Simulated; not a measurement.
```
Ge Se
1.0
     5.95810    0.00000    0.00000
     0.00000    5.95810    0.00000
     0.00000    0.00000    9.54024
Ge Se
4 8
Direct
  0.00000 0.50000 0.25000
  0.50000 0.00000 0.75000
  0.00000 0.00000 0.00000
  0.50000 0.50000 0.50000
  0.25000 0.26364 0.37500
  0.75000 0.76364 0.87500
  0.76364 0.25000 0.12500
  0.26364 0.75000 0.62500
  0.23636 0.75000 0.12500
  0.73636 0.25000 0.62500
  0.25000 0.23636 0.87500
  0.75000 0.73636 0.37500
```

Space group I-42d; a structure from a database of computed crystals, not necessarily the ambient phase; started from the database structure prototype, which need not be the ambient phase.

Level of theory: DFT, LDA, plane waves, PAW.

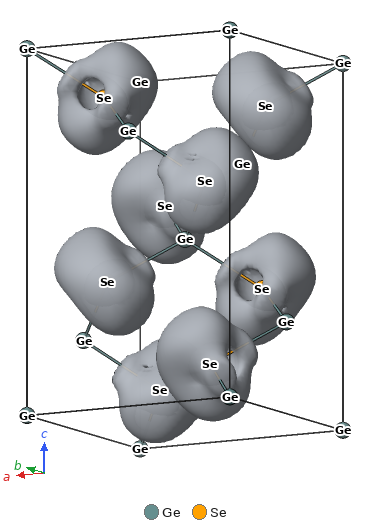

GeSe2. Isosurface of the electron localisation function at 0.7 (grey), seen at an oblique angle. Only the valence region is drawn (cores and ρ < 0.01 e/Å³ removed). Sticks mark near contacts.

Core electrons are frozen (PAW), and the valence fields are smoothed inside the atomic spheres.

### Describe the localisation domains.

The surface consists of eight regions on Se in which the atom's valence shell and bonds are merged, counted in one cell of 12 atoms. Any copies at cell faces, edges or corners count once.

Values along the shortest contacts:
Ge–Se (2.37 Å): the ELF is about 0.70 at the midpoint.

Run time: the LDA single point behind this (6 atoms in its input) took 16 s of wall time on 4 threads of Arm Neoverse N1, with a peak memory of 0.59 GiB. Command: `dft run input.yaml --threads 4 --pin off --max-ram 5529MiB --backend cpu --events-out ev --progress --plain --runs-dir out`. The host was shared with other jobs. The program was a development build.
